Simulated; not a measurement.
# Single-point calculation of MoS₂ (part 1 of 2)

- system: MoS₂ (slab, 15 atoms in the cell)
- method: DFT PBEsol, scalar-relativistic, plane waves, PAW, no spin polarisation

The structure derives from an entry of the Crystallography Open Database. It belongs to a series of runs on one base structure; here: vacuum: 22. Figures and captions count atoms from 1; the log counts them from 0 in places.

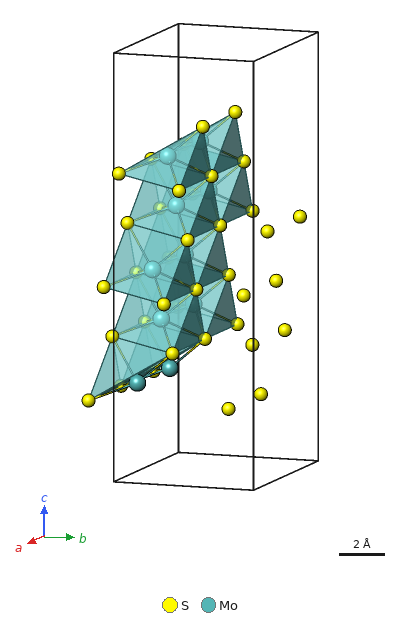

Fig. 1: The structure (polyhedral view of the 2 × 1 repeat of the cell, with the vacuum cut short, seen slightly off an axis; polyhedra are completed across the faces of the cell). An atom can appear more than once, as a periodic image.

Key numbers

- outcome: converged
- electrons treated: 130
- free energy: −33344.8423 eV
- work function, top face: 5.96 eV
- work function, bottom face: 4.80 eV
- Fermi energy: 0.812 eV
- gap on the k-point mesh: none (metallic)
- work function (upper face): 5.96 eV
- largest force (length of the vector): 3.403 eV/Å
- hardware: 2 threads of AMD EPYC (Zen 5), 16 GiB of memory available, shared host
- wall time: 27 s (CPU time 53 s)
- peak memory: 1.6 GiB

Remarks

Warnings of the run: the k-point mesh lowers the symmetry that the run can use; the exchange-correlation potential is rough where the density is thin.

Input
```yaml
crystal:
  lattice:
    - [3.1431208272, 0.0, 0.0]
    - [-1.5715604136, 6.3484651448, 0.0]
    - [0.0, 0.0, 35.0249969866]
  atoms:
    - { symbol: S, position: [0.898991097, 0.797982194, 0.3140614117] }
    - { symbol: Mo, position: [0.5306428728, 0.0612857456, 0.3333438748] }
    - { symbol: S, position: [0.6725497357, 0.3450994715, 0.3782637308] }
    - { symbol: S, position: [0.4296315151, 0.8592630302, 0.3909801261] }
    - { symbol: Mo, position: [0.0612832909, 0.1225665818, 0.4102625891] }
    - { symbol: S, position: [0.2031901538, 0.4063803076, 0.4551824452] }
    - { symbol: S, position: [0.9602719332, 0.9205438663, 0.4678988405] }
    - { symbol: Mo, position: [0.591923709, 0.1838474179, 0.4871813035] }
    - { symbol: S, position: [0.7338305719, 0.4676611438, 0.5321011595] }
    - { symbol: S, position: [0.4909123512, 0.9818247025, 0.5448175548] }
    - { symbol: Mo, position: [0.122564127, 0.2451282541, 0.5641000179] }
    - { symbol: S, position: [0.26447099, 0.52894198, 0.6090198739] }
    - { symbol: S, position: [0.0215527693, 0.0431055387, 0.6217362692] }
    - { symbol: Mo, position: [0.6532045451, 0.3064090902, 0.6410187322] }
    - { symbol: S, position: [0.7951114081, 0.5902228161, 0.6859385883] }
basis:
  ecutwfc: 420
kpoints:
  mp_grid: { grid: [9, 4, 1] }
hamiltonian:
  xc: pbesol
scf:
  occupations: { method: gaussian, width: 0.05 }
output:
  forces: true
  stress: true
  eigenvalues: true
  write_density: true
  write_potential: true
  elf: true
  volumetric_format: npy
efield:
  axis: 3
  dipole_correction: true
  ramp_width: 0.04
```

Run as:
```bash
dft run input.yaml --threads 2 --pin off --max-ram 5120MiB --backend cpu --events-out ev --progress --plain --runs-dir out
```

Log
```
Warning: crystal.symmetry: narrowed to the stabiliser of the k-point mesh — unitary ops 2 → 1; excluded 1 operation that carries a point of the 9×4×1 mesh (shift [0, 0, 0]) off the mesh (the run samples exactly the mesh kpoints.mp_grid names, as under crystal.symmetry.detect: false, and its converged state has the mesh's symmetry, not the crystal's; ε∞, the Born charges and the force constants of a linear response (`dielectric:` by the response, `phonons.method: dfpt`) are averaged over those of the crystal's operations that the state keeps within a tolerance, where `mesh_tensors`, `unaveraged_element` or `gamma_mean_max_change_ev_ang2` stands beside them; a row that `dielectric.field_direction` solves alone is averaged likewise, with nothing beside; a Γ-centred mesh of equal divisions is mapped onto itself by every operation and keeps the whole group, as does a half-shifted one under kpoints.further_shifts: images)
Engine: dft, x86_64-unknown-linux-gnu
Pseudopotentials: kind: paw
Pseudopotential: S, paw, valence charge 6, recommended cutoff 420 eV (normal), S.paw
Pseudopotential: Mo, paw, valence charge 14, recommended cutoff 420 eV (normal), Mo.paw
Functional definition: PBEsol
  exchange = pbesol_x
  correlation = pbesol_c
Crystal: 15 atoms, lattice volume = 698.889 Å³
Basis set: ecut = 420 eV, 13605 PW (Γ), exchange–correlation on 48×90×480 points (8 copies of the dense FFT grid, shifted against one another)
Bands: 80, of which v1, the nominal top of the filled ones, is band 65 counted from 1 (64 counted from 0)
Symmetry: 1 space group operations
k-points: 19 of 36 (time reversal used)
Non-local potential: S, projectors of the file, l = 0: 2, l = 1: 2, l = 2: 2
Non-local potential: Mo, projectors of the file, l = 0: 3, l = 1: 2, l = 2: 2, l = 3: 1
PAW form: soft (Blöchl's): semilocal exchange-correlation on the pseudo side does not see the compensation charge
PAW frozen core: S, regenerated for the run's functional, and the local potential with it (the file was generated under x = pbe(κ = 0.804, μ = 0.2195149727645171), c = pbe(β = 0.06672455060314922))
PAW frozen core: Mo, regenerated for the run's functional, and the local potential with it (the file was generated under x = pbe(κ = 0.804, μ = 0.2195149727645171), c = pbe(β = 0.06672455060314922))
PAW one-centre angular grid: S, 110 points (default); XC on 64 Gauss nodes
PAW one-centre angular grid: Mo, 590 points (default); XC on 64 Gauss nodes
Initial density: superposition of atomic densities (neutral atoms: chi_scale 0, normalization atom), corrected by the library's trained network
Initial wavefunctions: pseudopotential atomic-orbital guess
Functional: x = pbesol(κ = 0.804, μ = 0.12345679012345678), c = pbesol(β = 0.046)
SCF iter   1: F=—  HF=-33344.920076 eV  |F-HF|=—  |Δ(HF+E_count)|=         —  Δρ=6.51e-3  dr2=2.73e0  ethr=1.77e-3  p=-0.120 e·Å  D=-3.10e-2 V/Å  ΔV_dip=1.08 eV  dr2_dipole=7.34e-1  V_vac-E_F(+/−)=5.65/4.56 eV  ⟨swp⟩=8.2  Hψ=7055  notcnv=0  defer=23
efield: sawtooth ramp at fractional position 0.9800 (placed from the atoms, in the widest stretch of the axis that holds none; the zero of the levels goes with the place), width 0.0400; the density the first Hamiltonian is built on has a dipole p = -0.120 e·Å; the dipole correction subtracts the counter field D = -3.10e-2 V/Å, which shifts the + side's vacuum level by +1.08 eV against the − side's; the planar-averaged density in the ramp window peaks in size at 6.9e-6 e/Å³
preconditioner: auto → LDOS  [metal: Δε(μ)=0.012 eV  Ē_g=7.234 eV  σ=0.050 eV  W_gap=0.14  n_scr=82 (ndim 8)  ℏωp=13.3 eV  f_vac=0.565  D(μ)=11.94/eV (n_scr^D=52)  β→1.0]
SCF iter   2: F=—  HF=-33344.882725 eV  |F-HF|=—  |Δ(HF+E_count)|=   3.74e-2  Δρ=4.08e-3  dr2=3.00e-1  ethr=1.77e-3  p=-0.126 e·Å  D=-3.27e-2 V/Å  ΔV_dip=1.14 eV  dr2_dipole=1.23e-2  V_vac-E_F(+/−)=5.89/4.74 eV  ⟨swp⟩=2.0  Hψ=1842  notcnv=0  defer=146
SCF iter   3: F=—  HF=-33344.868503 eV  |F-HF|=—  |Δ(HF+E_count)|=   1.42e-2  Δρ=2.79e-3  dr2=1.87e-1  ethr=2.31e-4  p=-0.123 e·Å  D=-3.19e-2 V/Å  ΔV_dip=1.12 eV  dr2_dipole=2.33e-5  V_vac-E_F(+/−)=5.88/4.77 eV  ⟨swp⟩=3.5  Hψ=2207  notcnv=0  defer=172
SCF iter   4: F=—  HF=-33344.843500 eV  |F-HF|=—  |Δ(HF+E_count)|=   2.50e-2  Δρ=7.62e-4  dr2=1.95e-2  ethr=1.44e-4  p=-0.124 e·Å  D=-3.21e-2 V/Å  ΔV_dip=1.13 eV  dr2_dipole=1.04e-4  V_vac-E_F(+/−)=5.90/4.78 eV  ⟨swp⟩=2.3  Hψ=2114  notcnv=0  defer=170
SCF iter   5: F=—  HF=-33344.842845 eV  |F-HF|=—  |Δ(HF+E_count)|=   6.56e-4  Δρ=6.07e-4  dr2=9.19e-3  ethr=1.50e-5  p=-0.125 e·Å  D=-3.24e-2 V/Å  ΔV_dip=1.13 eV  dr2_dipole=5.66e-5  V_vac-E_F(+/−)=5.92/4.79 eV  ⟨swp⟩=2.5  Hψ=2205  notcnv=0  defer=165
SCF iter   6: F=—  HF=-33344.842220 eV  |F-HF|=—  |Δ(HF+E_count)|=   6.24e-4  Δρ=2.46e-4  dr2=1.68e-3  ethr=7.07e-6  p=-0.126 e·Å  D=-3.26e-2 V/Å  ΔV_dip=1.14 eV  dr2_dipole=8.75e-5  V_vac-E_F(+/−)=5.94/4.80 eV  ⟨swp⟩=1.9  Hψ=1851  notcnv=0  defer=164
SCF iter   7: F=—  HF=-33344.842220 eV  |F-HF|=—  |Δ(HF+E_count)|=   4.56e-7  Δρ=1.50e-4  dr2=4.47e-4  ethr=1.29e-6  p=-0.126 e·Å  D=-3.27e-2 V/Å  ΔV_dip=1.15 eV  dr2_dipole=4.46e-5  V_vac-E_F(+/−)=5.95/4.80 eV  ⟨swp⟩=1.9  Hψ=1653  notcnv=0  defer=164
SCF iter   8: F=—  HF=-33344.842235 eV  |F-HF|=—  |Δ(HF+E_count)|=   1.47e-5  Δρ=8.01e-5  dr2=1.60e-4  ethr=3.44e-7  p=-0.127 e·Å  D=-3.28e-2 V/Å  ΔV_dip=1.15 eV  dr2_dipole=1.24e-5  V_vac-E_F(+/−)=5.95/4.80 eV  ⟨swp⟩=2.2  Hψ=1728  notcnv=0  defer=164
SCF iter   9: F=—  HF=-33344.842223 eV  |F-HF|=—  |Δ(HF+E_count)|=   1.16e-5  Δρ=3.56e-5  dr2=2.55e-5  ethr=1.23e-7  p=-0.127 e·Å  D=-3.28e-2 V/Å  ΔV_dip=1.15 eV  dr2_dipole=1.11e-7  V_vac-E_F(+/−)=5.95/4.80 eV  ⟨swp⟩=2.1  Hψ=1712  notcnv=0  defer=164
SCF iter  10: F=—  HF=-33344.842262 eV  |F-HF|=—  |Δ(HF+E_count)|=   3.86e-5  Δρ=1.74e-5  dr2=4.81e-6  ethr=1.96e-8  p=-0.127 e·Å  D=-3.28e-2 V/Å  ΔV_dip=1.15 eV  dr2_dipole=3.86e-7  V_vac-E_F(+/−)=5.95/4.80 eV  ⟨swp⟩=2.1  Hψ=1978  notcnv=0  defer=164
SCF iter  11: F=—  HF=-33344.842263 eV  |F-HF|=—  |Δ(HF+E_count)|=   1.28e-6  Δρ=8.57e-6  dr2=1.68e-6  ethr=3.70e-9  p=-0.127 e·Å  D=-3.28e-2 V/Å  ΔV_dip=1.15 eV  dr2_dipole=3.02e-7  V_vac-E_F(+/−)=5.95/4.80 eV  ⟨swp⟩=2.1  Hψ=2021  notcnv=0  defer=164
SCF iter  12: F=—  HF=-33344.842263 eV  |F-HF|=—  |Δ(HF+E_count)|=   2.07e-7  Δρ=3.30e-6  dr2=3.06e-7  ethr=1.29e-9  p=-0.127 e·Å  D=-3.28e-2 V/Å  ΔV_dip=1.15 eV  dr2_dipole=8.30e-8  V_vac-E_F(+/−)=5.95/4.80 eV  ⟨swp⟩=2.1  Hψ=2016  notcnv=0  defer=164
SCF iter  13: F=-33344.842263 eV  HF=-33344.842263 eV  |F-HF|=3.01e-8  |Δ(HF+E_count)|=   7.32e-8  Δρ=1.48e-6  dr2=6.00e-8  ethr=7.69e-11  p=-0.127 e·Å  D=-3.28e-2 V/Å  ΔV_dip=1.15 eV  dr2_dipole=1.40e-8  V_vac-E_F(+/−)=5.95/4.80 eV  ⟨swp⟩=19.1  Hψ=13466  notcnv=0
SCF 1 converged in 13 iterations: F = -33344.842263 eV  dr2 = 6.00e-8
  greatest PAW one-centre occupation: 0.999 electrons in one spin orbital (limit 2), on the Mo atom at site 4 (counted from 0), in its partial waves of l = 0
```

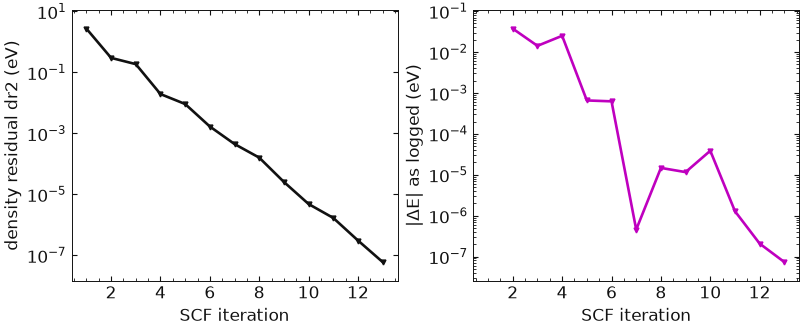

Fig. 2: Convergence of the self-consistent field: density residual dr2 and size of the energy change against the SCF iteration. The residual falls at every step.

```
WARN: The output density's exchange-correlation potential varies sharply where the density is thin. Do not read a vacuum level from v_tot or v_xc, or from such a field of the output density. On a cell that repeats whose density bears no net charge and no dipole along the vacuum's axis use v_es (v_loc + v_h of the components); under efield.dipole_correction with no amplitude use v_es + v_field, which holds any external_charges[].barrier, or the levels of the report's work_function block, which leave it out; under a non-zero efield.amplitude the vacuum is tilted and has no level; on a cell that repeats and bears such a dipole with no correction it is tilted too, and efield.dipole_correction with no amplitude gives each side of its ramp a level where efield: is served; in a cell that repeats whose density bears a net charge (total_charge, or a fill off its count) it is curved and has none; of a slab under crystal.periodic whose density bears no net charge use v_es, which has a level on each side, short of where the two are joined; of another it falls or rises all the way out and has none; of a slab beside external_charges read slab_vacuum_level instead, which it has where they leave it neutral. The grid or the basis barely resolves most such structure, and the values can differ between equally converged runs; as a rule a tighter scf.convergence.dr2_threshold does not remove it. Where the density itself ripples (under the LDA too) a higher basis.ecutwfc lessens it. The files hold the spikes' plane waves up to the density's cutoff. Files: v_tot_of_output_density and the like, and their columns of v_z.tsv (output.write_potential); v_xc_of_output_density and the like, and their columns of v_comp_z.tsv (output.write_potential_components). Measured: with its Gaussian average of σ = 0.25 Å subtracted twice, the exchange-correlation potential is over 0.1 eV at 141 of the grid points where the equally averaged density (valence and model cores) is under 1e-3 e/Å³, and 0.194 eV at the most among them, at an averaged density of 7.0e-4 e/Å³. The input density's (outcome.potential() and, of a run that writes arrays, v_tot and v_xc) is over 0.1 eV, so measured, at 191 points of its own thin density, 0.194 eV at the most. See output.write_potential in the manual, Limitations
SCF converged after 13 iterations
Free energy (F): -33344.842263 eV
Harris-Foulkes:  -33344.842263 eV  (|F-HF|=3.01e-8)
Internal energy: -33344.829303 eV  (E = F + TS)
E sigma→0 (E₀):  -33344.835783 eV
Entropy (-TS):   -0.012961 eV (-0.864 meV/atom)
Fermi energy:    0.811965 eV
Dipole field:    D = -0.032907 V/Å  (p = -0.127098 e·Å, saw-weighted, corrected)
Work function:   Φ+ = 5.9555 eV   Φ− = 4.8029 eV
Levels:          The Fermi level and band energies are counted from a zero that moves with the ramp; work functions are not
```
